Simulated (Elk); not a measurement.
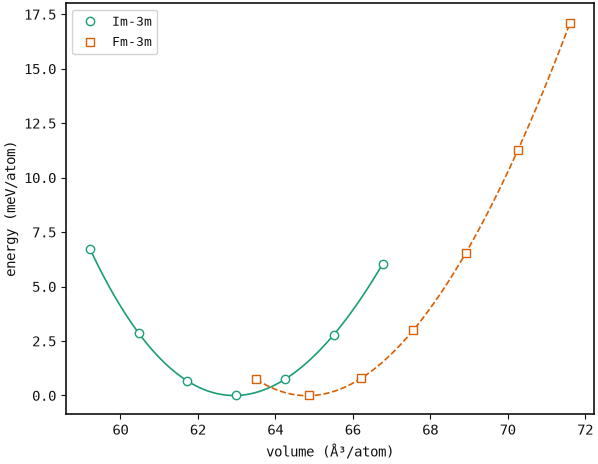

The picture above shows the energy against volume, with one curve for each structure, for Ba. Each energy curve has its own zero, so the curves don't rank the structures.

Calculation (Elk 11.2.3 (patched build)): all-electron LAPW DFT, no spin polarisation; energies at scaled volumes of the given cell, shape and fractions fixed, counted from the fit's minimum, third-order Birch-Murnaghan fit. Level: PBE.

- occupations: Fermi–Dirac
- smearing width: 0.05 eV
- potentials: APW+lo converged

Settings that differ: Im-3m: k mesh 8×8×8; Fm-3m: k mesh 7×7×7.

The numbers behind the figure:

Im-3m:
```
volume (Å³/atom)  energy (meV/atom)
           59.21               6.74
           60.47               2.87
           61.73               0.67
           62.99               0.00
           64.25               0.75
           65.51               2.79
           66.77               6.03
```

Fm-3m:
```
volume (Å³/atom)  energy (meV/atom)
           63.51               0.75
           64.86               0.01
           66.21               0.79
           67.56               3.00
           68.91               6.54
           70.27              11.27
           71.62              17.12
```

Run times: of two timed runs behind this (PBE single point), the shorter took 1.9 min of wall time and the longer 4 min, on 4 threads of Arm Neoverse V1 or Intel Xeon at 2.5 GHz (Skylake/Cascade Lake). Launch command: `OMP_NUM_THREADS=4 elk`. The hosts were shared with other jobs.
